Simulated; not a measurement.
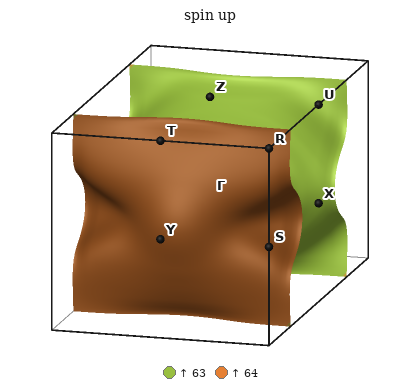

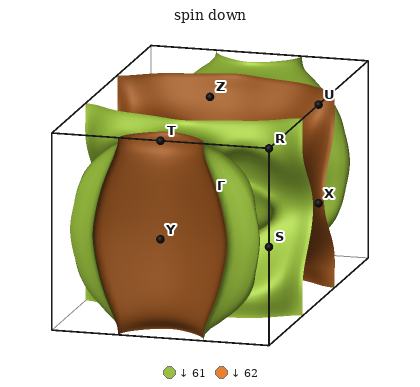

Spin-resolved Fermi surfaces of FeAs (Pnma); the net moment is 2.2 μB per cell, and spin up is the majority channel.

All numbers here come from DFT LDA, scalar-relativistic, plane waves, PAW; levels and slopes on a dense k mesh at the converged density. Collinear spin polarisation. Mesh 16×26×14, interpolated with the band slopes. The geometry was not relaxed (residual pressure −16 GPa, largest force 0.7 eV/Å). Sheets, masses and frequencies are those of this strained cell.

> How do the two spin channels differ at the Fermi level?

Spin up has two and spin down two bands crossing, with 1.5 and 7.8 states/eV per cell, so (N↑ − N↓)/(N↑ + N↓) = −0.68.

> Describe the sheets.

Spin-up band 63: an open sheet between a filled part that runs through the repeated zones in all directions and an empty one that does so in two; mean Fermi speed 3.8 × 10⁵ m/s; weight Fe (83 %) and As (17 %).
Spin-up band 64: one electron pocket centred at Γ (0.65 % of the zone), only 30 meV deep and open, warped sheets that part slabs of filled states from slabs of empty ones; mean Fermi speed 2.2 × 10⁵ m/s.
Spin-down band 61: an open sheet between a filled part that runs through the repeated zones in all directions and an empty one that does so in two; mean Fermi speed 0.78 × 10⁵ m/s; weight Fe (94 %).
Spin-down band 62: one electron pocket centred at Γ (1.4 % of the zone), one open electron tube parallel to Γ–Z and an open sheet between a empty part that runs through the repeated zones in all directions and a filled one that does so in two; weight Fe (94 %).
Weights are shares of the states' density in the atoms' Voronoi cells.
The shape of the surface of spin-up band 64, spin-down band 61 and spin-down band 62 changes its kind within 0.03 eV of this level, so small parts may appear, vanish, join or separate.

Another magnetic order may lie lower. The run ends with a net moment of 2.2 μB a cell, the order reached from its starting moments, not necessarily the lowest. This solution isn't shown to be the electronic ground state. Necks and pockets thinner than about two mesh steps aren't resolved, so separate pockets may in truth be joined.

Run time: the run behind this (8 atoms in its input) took 23 min of wall time on 2 threads of Arm Neoverse N1, with a peak memory of 3 GiB. Command: `dft run input.yaml --threads 2 --pin off --max-ram 5120MiB --backend cpu --events-out ev --progress --plain --runs-dir out`. The host was shared with other jobs. The program was a development build.
